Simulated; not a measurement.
Al₂Cu: single-point calculation

System: Al₂Cu (Fm-3m, 3 atoms in the cell).
Method: DFT PBEsol, scalar-relativistic, plane waves, PAW, no spin polarisation.

The structure derives from a Materials Project entry. Figures and captions count atoms from 1; the log counts them from 0 in places.

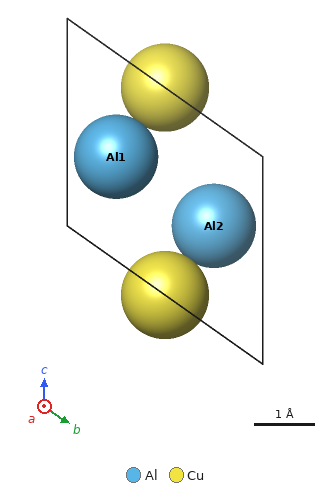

*The input geometry (spheres-only view of the cell of the calculation, along the a axis; atoms are numbered from 1 in the order of the input). An atom can appear more than once, as a periodic image.*

## The input
```yaml
crystal:
  lattice:
    - [-2.0246315468, 2.0246315468, 2.8630136658]
    - [2.0246315468, -2.0246315468, 2.8630136658]
    - [2.0246315468, 2.0246315468, -2.8630136658]
  atoms:
    - { symbol: Al, position: [0.75, 0.25, 0.5] }
    - { symbol: Al, position: [0.25, 0.75, 0.5] }
    - { symbol: Cu, position: [0.5, 0.5, 0.0] }
basis:
  ecutwfc: 420
kpoints:
  mp_grid: { grid: [16, 16, 16] }
hamiltonian:
  xc: pbesol
scf:
  occupations: { method: gaussian, width: 0.15 }
output:
  forces: true
  stress: true
  eigenvalues: true
  write_density: true
  write_potential: true
  elf: true
  volumetric_format: npy
```

Hardware: 2 threads of Arm Neoverse V2, 24 GiB of memory available, shared host.

Command:
```bash
dft run input.yaml --threads 2 --pin off --max-ram 5120MiB --backend cpu --events-out ev --progress --plain --runs-dir out
```

## Log
```
Engine: dft, aarch64-unknown-linux-gnu
Pseudopotentials: kind: paw
Pseudopotential: Al, paw, valence charge 3, recommended cutoff 420 eV (normal), Al.paw
Pseudopotential: Cu, paw, valence charge 19, recommended cutoff 420 eV (normal), Cu.paw
Functional definition: PBEsol
  exchange = pbesol_x
  correlation = pbesol_c
Crystal: 3 atoms, lattice volume = 46.943 Å³
Basis set: ecut = 420 eV, 941 PW (Γ), exchange–correlation on 60×60×60 points (8 copies of the dense FFT grid, shifted against one another)
Bands: 17, of which v1, the nominal top of the filled ones, is band 13 counted from 1 (12 counted from 0)
Symmetry: 16 space group operations
Space group: I4/mmm (ITA 139), of the structure as read, at distance tolerance 3.6e-5 Å
k-points: 349 of 4096
Non-local potential: Al, projectors of the file, l = 0: 2, l = 1: 2, l = 2: 1
Non-local potential: Cu, projectors of the file, l = 0: 3, l = 1: 2, l = 2: 3, l = 3: 1
PAW form: soft (Blöchl's): semilocal exchange-correlation on the pseudo side does not see the compensation charge
PAW frozen core: Al, regenerated for the run's functional, and the local potential with it (the file was generated under x = pbe(κ = 0.804, μ = 0.2195149727645171), c = pbe(β = 0.06672455060314922))
PAW frozen core: Cu, regenerated for the run's functional, and the local potential with it (the file was generated under x = pbe(κ = 0.804, μ = 0.2195149727645171), c = pbe(β = 0.06672455060314922))
PAW one-centre angular grid: Al, 110 points (default); XC on 64 Gauss nodes
PAW one-centre angular grid: Cu, 590 points (default); XC on 64 Gauss nodes
Initial density: superposition of atomic densities (neutral atoms: chi_scale 0, normalization atom), corrected by the library's trained network
Initial wavefunctions: pseudopotential atomic-orbital guess
Functional: x = pbesol(κ = 0.804, μ = 0.12345679012345678), c = pbesol(β = 0.046)
SCF iter   1: F=—  HF=-7638.423908 eV  |F-HF|=—  |Δ(HF+E_count)|=         —  Δρ=8.38e-3  dr2=1.81e-2  ethr=1.77e-3  ⟨swp⟩=5.1  Hψ=29552  notcnv=0
preconditioner: auto → Kerker (q_TF=auto, 2.456 Å⁻¹)  [metal: Δε(μ)=0.034 eV  Ē_g=8.421 eV  σ=0.150 eV  W_gap=0.13  n_scr=14 (ndim 8)  ℏωp=22.3 eV  f_vac=0.002  D(μ)=0.83/eV (n_scr^D=0)]
SCF iter   2: F=—  HF=-7638.420611 eV  |F-HF|=—  |Δ(HF+E_count)|=   3.30e-3  Δρ=1.22e-3  dr2=7.71e-4  ethr=7.25e-5  ⟨swp⟩=2.1  Hψ=11160  notcnv=0
SCF iter   3: F=—  HF=-7638.420533 eV  |F-HF|=—  |Δ(HF+E_count)|=   7.83e-5  Δρ=1.05e-3  dr2=5.19e-4  ethr=3.08e-6  ⟨swp⟩=2.1  Hψ=7898  notcnv=0
SCF iter   4: F=—  HF=-7638.420584 eV  |F-HF|=—  |Δ(HF+E_count)|=   5.09e-5  Δρ=3.64e-4  dr2=9.33e-5  ethr=2.08e-6  ⟨swp⟩=1.0  Hψ=5847  notcnv=0
SCF iter   5: F=—  HF=-7638.420583 eV  |F-HF|=—  |Δ(HF+E_count)|=   1.29e-6  Δρ=6.94e-5  dr2=3.62e-6  ethr=3.73e-7  ⟨swp⟩=1.1  Hψ=5944  notcnv=0
SCF iter   6: F=—  HF=-7638.420582 eV  |F-HF|=—  |Δ(HF+E_count)|=   2.61e-7  Δρ=3.08e-5  dr2=5.51e-7  ethr=1.45e-8  ⟨swp⟩=2.3  Hψ=8756  notcnv=0
SCF iter   7: F=-7638.420582 eV  HF=-7638.420582 eV  |F-HF|=2.29e-8  |Δ(HF+E_count)|=   1.41e-7  Δρ=4.35e-6  dr2=1.09e-8  ethr=4.00e-10  ⟨swp⟩=8.3  Hψ=32943  notcnv=0
SCF 1 converged in 7 iterations: F = -7638.420582 eV  dr2 = 1.09e-8
  greatest PAW one-centre occupation: 1.000 electrons in one spin orbital (limit 2), on the Cu atom at site 2 (counted from 0), in its partial waves of l = 0
```

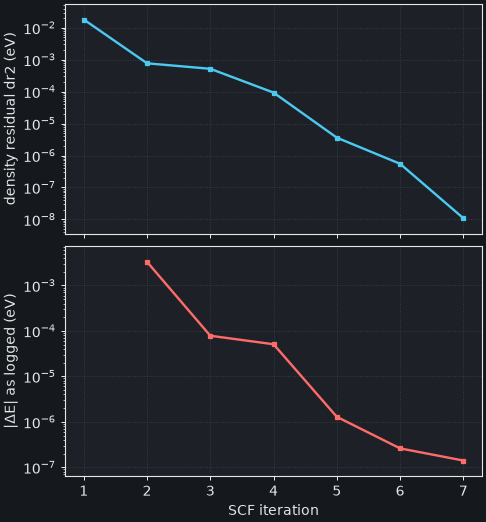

*Convergence of the self-consistent field: density residual dr2 and size of the energy change against the SCF iteration.*

The residual falls at every step.

```
SCF converged after 7 iterations
Free energy (F): -7638.420582 eV
Harris-Foulkes:  -7638.420582 eV  (|F-HF|=2.29e-8)
Internal energy: -7638.411289 eV  (E = F + TS)
E sigma→0 (E₀):  -7638.415935 eV
Entropy (-TS):   -0.009294 eV (-3.098 meV/atom)
Fermi energy:    9.362670 eV
--- Per-component energies (eV) ---
  E_band       = -491.068958
  E_kinetic    = 346.907137
  E_local      = -5881.543981  (includes V_loc(G=0)·N_el)
  E_nonlocal   = 403.696014
  E_hartree    = 2629.866311
  E_xc         = -169.335271
  E_vxc        = -175.747864  (∫ρ·V_xc dr)
  E_paw        = -2528.909354  (= ΣΔE_a)
  E_vpaw       = -444.121114  (= ΣTr[D̂ρ^β])
  E_aug_tail   = 0.000228  (compensation charges beyond the density's cutoff)
  E_ewald      = -2439.336853
  E_core_change = 0.244480  (= ΣΔE_core)
  E_smearing   = -0.009294  (= −TS)
  E_closure    = 0.000000  (closes the sum)
  Σ components = -7638.420582   (vs F -7638.420582, Δ=0.00e0)
--- Forces (eV/Å), atoms counted from 1 ---
  atom   1  Al    -0.00000000    -0.00000000     0.00000000
  atom   2  Al    -0.00000000     0.00000000     0.00000000
  atom   3  Cu    -0.00000000    -0.00000000     0.00000000
  max |Σ_I F_I| component: 1.04e-17 eV/Å
--- Stress (GPa, compression-positive) ---
        0.019322       0.000000       0.000000
        0.000000       0.019322       0.000000
       -0.000000       0.000000       0.028577
  P = ⅓ Tr σ = 0.0224 GPa (0.224 kbar)
--- Band table (eV; the first three rows and the last of 349) ---
  k-point 0: bands = ["-104.2065", "-61.7048", "-61.7048", "-61.7047", "-0.9476", "4.7714", "4.7715", "4.7715", "5.3511", "5.3512", "12.2424", "12.2424", "12.2430", "12.3570", "12.3579", "12.3579", "13.7434"]
  k-point 1: bands = ["-104.2064", "-61.7048", "-61.7048", "-61.7047", "-0.8769", "4.7498", "4.7824", "4.7825", "5.3382", "5.3575", "11.2719", "11.2726", "11.9576", "11.9861", "13.4257", "13.4266", "14.2477"]
  k-point 2: bands = ["-104.2064", "-61.7048", "-61.7048", "-61.7047", "-0.6656", "4.6875", "4.8156", "4.8157", "5.2994", "5.3753", "10.3499", "10.3506", "11.2078", "11.4009", "13.6868", "14.6294", "14.6305"]
  k-point 348: bands = ["-104.2064", "-61.7049", "-61.7048", "-61.7048", "3.1859", "3.4512", "4.1903", "5.2868", "5.2868", "5.5168", "5.6139", "7.3583", "7.3583", "9.7956", "10.8696", "18.3804", "20.1017"]
```

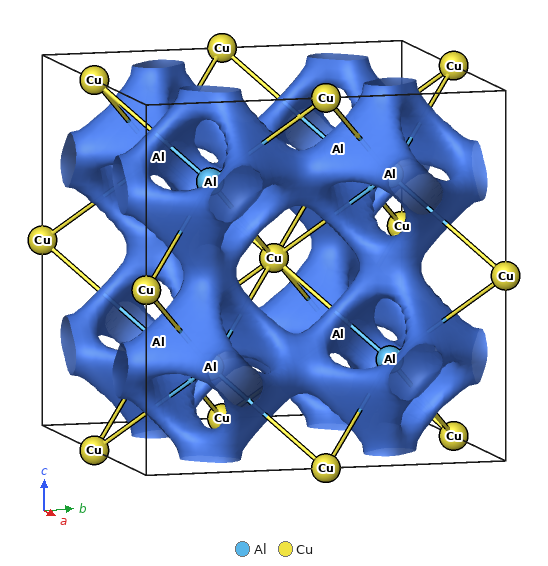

*Isosurface of the ELF at 0.6 (blue), seen slightly off an axis. Core shells and regions of very low density are left out. Sticks mark near contacts. The outline is the cell set on symmetry axes.*

Profiles from the grid: Al–Cu (2.48 Å): the ELF peaks at about 0.70 between the atoms. The plotted fields are those of the smooth pseudo-waves, so they aren't physical inside the PAW spheres.

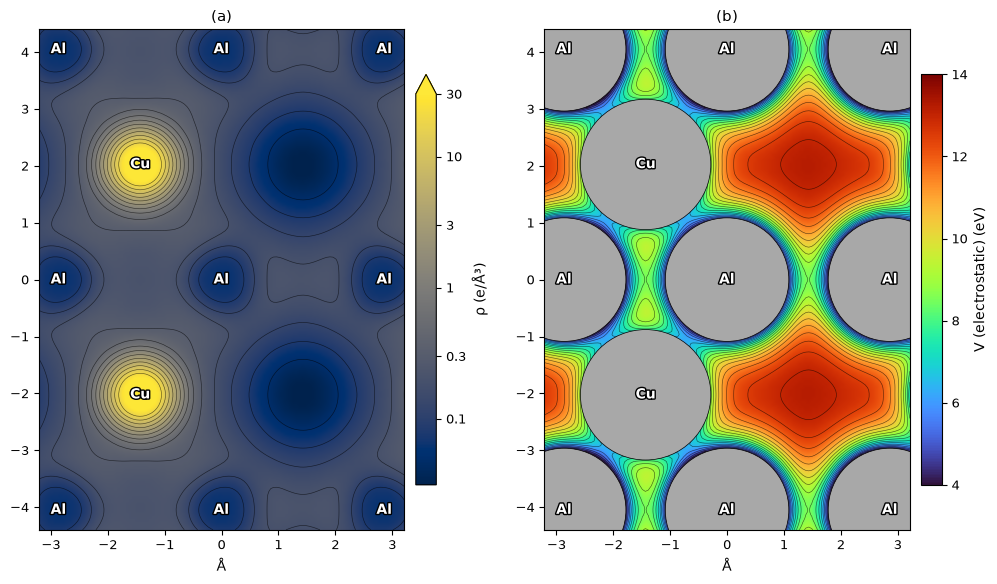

*(a) valence charge density (pseudo); (b) electrostatic potential (local pseudopotential plus Hartree) felt by an electron on the (101) plane of the conventional cell. Grey discs, where drawn, cover atomic cores.*

The section cuts through Al and Cu sites. Al–Cu (2.48 Å): ρ is about 0.32 e/Å³ halfway. Away from the nuclei the density in this plane falls to 0.03 e/Å³ at its lowest. Outside the cores the potential energy rises away from the atoms and is highest about 2.5 Å from the nearest atoms; outside the discs it spans about 9 eV, and its zero is arbitrary.

## Results in brief

| quantity | value |
| --- | --- |
| outcome | converged |
| space group (tolerance 0.01 Å) | Fm-3m (225) |
| electrons treated | 25 |
| free energy | −7638.4206 eV |
| Fermi energy | 9.363 eV |
| gap on the k-point mesh | none (metallic) |
| pressure | 0.02 GPa |
| largest force (length of the vector) | under 0.001 eV/Å |
| wall time | 7.8 s (CPU time 15 s) |
| peak memory | 0.5 GiB |
